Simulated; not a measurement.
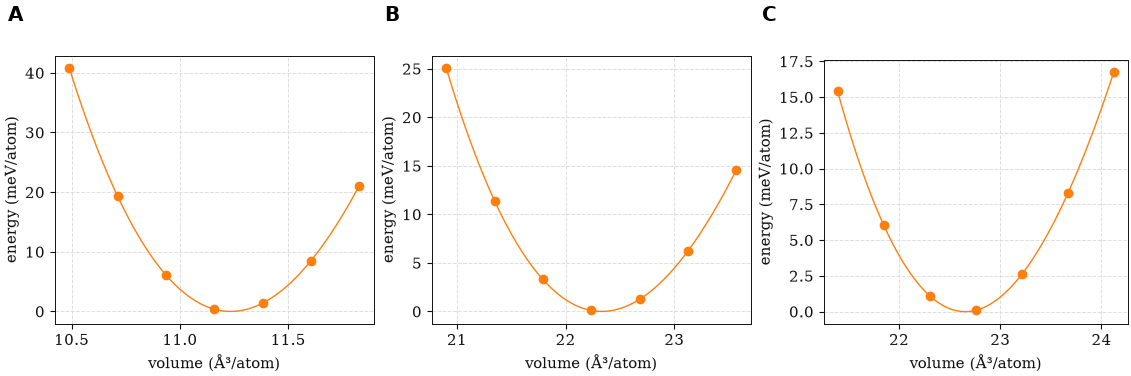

Each panel shows the energy against volume for one of these solids: Cu, P-3m1 (No. 164); ZnSe, F-43m (No. 216); ZrO₂, P4_2/nmc (No. 137).

Method: plane-wave DFT, no spin polarisation; energies at scaled volumes of the given cell, shape and fractions fixed, counted from the fit's minimum, third-order Birch-Murnaghan fit. Level: PBE with D4.

Match the panels to the solids.

A is ZrO₂ (energy from 0.39 meV/atom to 40.84 meV/atom, V0 11.23 Å³/atom, B0 235 GPa); B is Cu (energy from 0.12 meV/atom to 25.10 meV/atom, V0 22.33 Å³/atom, B0 76.2 GPa); C is ZnSe (energy from 0.09 meV/atom to 16.75 meV/atom, V0 22.65 Å³/atom, B0 63.3 GPa).

For Cu, limits of the calculation: the atomic fractions, and in a volume scan the shape, are frozen while scaling, which makes layered, chain and framework solids too stiff.

For ZrO₂, limits of the calculation: the atomic fractions, and in a volume scan the shape, are frozen while scaling, which makes layered, chain and framework solids too stiff.

Cost: 3 timed runs behind this (PBE+D4 equation of state; inputs of 2 to 6 atoms) took 13 s to 3.3 min of wall time each, on 2 threads of various AMD EPYC and Intel Xeon processors. The hosts were shared, so the times are rough. The program was a development build.
